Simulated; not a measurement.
Input

```
crystal:
  lattice:
    - [3.1799996605, 0.0, 0.0]
    - [-1.5899998303, 2.6438020704, 0.0]
    - [0.0, 0.0, 5.166]
  atoms:
    - { symbol: Ga, position: [0.3333333333, 0.6666666667, 0.0] }
    - { symbol: Ga, position: [0.6666666667, 0.3333333333, 0.5] }
    - { symbol: "N", position: [0.3333333333, 0.6666666667, 0.375] }
    - { symbol: "N", position: [0.6666666667, 0.3333333333, 0.875] }
basis:
  ecutwfc: 500
kpoints:
  mp_grid: { grid: [12, 12, 6] }
hamiltonian:
  xc: r2scan
scf:
  occupations: { method: gaussian, width: 0.05 }
output:
  forces: true
  stress: true
  eigenvalues: true
  write_density: true
  write_potential: true
  elf: true
  volumetric_format: npy
```

Command:

```sh
dft run input.yaml --threads 1 --pin off --max-ram 2560MiB --backend cpu --events-out ev --progress --plain --runs-dir out
```

Below, planes, directions and counts refer to the conventional cell (a = 3.18 Å, b = 5.29 Å, c = 5.17 Å, α = 90.00°, β = 90.00°, γ = 90.00°).

Space group Cmc2₁; changed on purpose from its base cell (strain -0.0400 x Voigt [0, 1, 0, 0, 0, 0], atoms carried along); not relaxed (largest force 0.5 eV/Å); computed pressure about 10 GPa in this cell.

These are results of DFT r2SCAN, scalar-relativistic, plane waves, PAW, not measurements.

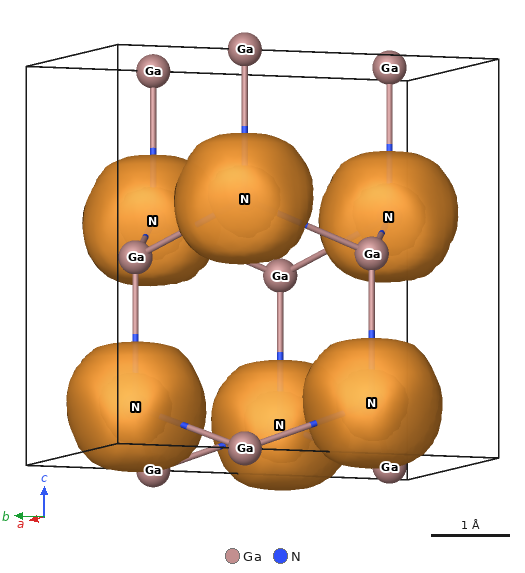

GaN. Isosurface of the ELF at 0.7 (orange), seen at an oblique angle. Only the valence region is drawn (cores and ρ < 0.01 e/Å³ removed). Sticks mark near contacts.

Core electrons are frozen (PAW), and the valence fields are smoothed inside the atomic spheres.

Where are the electrons localised?

The surface consists of four regions wrapped around N (the valence shell of each), counted in one cell of 8 atoms. Regions shared between cells count once.

Values along some short contacts:
Ga–N (1.88 Å): the ELF peaks at about 0.85 in the valence shell of N, 0.7 Å from its nucleus, and is about 0.50 at the midpoint. Ga–N (1.93 Å): the ELF peaks at about 0.85 in the valence shell of N, 0.7 Å from its nucleus, and is about 0.50 at the midpoint.

Does the calculation make it a metal, or give it a gap?

It is gapped, with a Kohn–Sham gap of 2.5 eV on the k-point mesh (the band edges may lie off the mesh, which would make the gap smaller).

The r2SCAN single point behind this (4 atoms in its input) took 24 s (wall time) on one thread of Intel Xeon Platinum 8488C (Sapphire Rapids), with a peak memory of 0.62 GiB. The host was shared, and the program was a development build.
